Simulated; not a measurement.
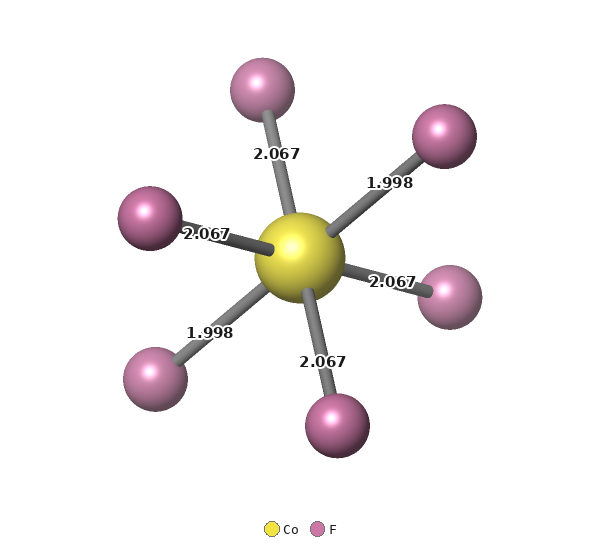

The surroundings of site Co1 (at 0.000, 0.000, 0.000) in CoF2 in space group P4_2/mnm, with bond lengths in Å.

The cell is taken from the end point of a relaxation at fixed volume with DFT PBE, scalar-relativistic, plane waves, PAW.

```
CELL_PARAMETERS angstrom
4.65806 0.00000 0.00000
0.00000 4.65806 0.00000
0.00000 0.00000 3.22129
ATOMIC_POSITIONS crystal
Co 0.00000 0.00000 0.00000
Co 0.50000 0.50000 0.50000
F 0.30333 0.30333 0.00000
F 0.19667 0.80333 0.50000
F 0.69667 0.69667 0.00000
F 0.80333 0.19667 0.50000
```

Bond valence s = exp((R0 − d)/b), R0 fitted to published crystal structures with b = 0.37 Å; R0 in Å: Co2+–F 1.628; Co3+–F 1.635.

Q: Which oxidation state of Co do these bonds support?

A: With the Co2+ parameters the computed sum is 2 × 0.368 + 4 × 0.305 = 1.96. With the Co3+ parameters the computed sum is 2 × 0.375 + 4 × 0.311 = 1.99. The sum matches its own assumption best for Co2+, which also balances the formula's charge.

Q: And over the whole structure?

A:
```tsv
site	x, y, z	formal valence	bond-valence sum	difference
Co1	0.000, 0.000, 0.000	+2	2.00	0.00
F1	0.303, 0.303, 0.000	−1	1.00	0.00
```

These sums include all anions within 5 Å. The global instability index (root mean square of the differences over all atoms) is 0.00 v.u.: little strain. Cells relaxed with PBE tend to have slightly long bonds, which would lower such sums; a cell held at other lengths needn't follow.

The PBE fixed-volume relaxation behind this (6 atoms in its input) took 65 s on one thread of AMD EPYC 9R45 (Zen 5). Command: `dft run input.yaml --threads 1 --pin off --max-ram 2560MiB --backend cpu --events-out ev --progress --plain --runs-dir out`. The host was shared with other jobs. The program was a development build.
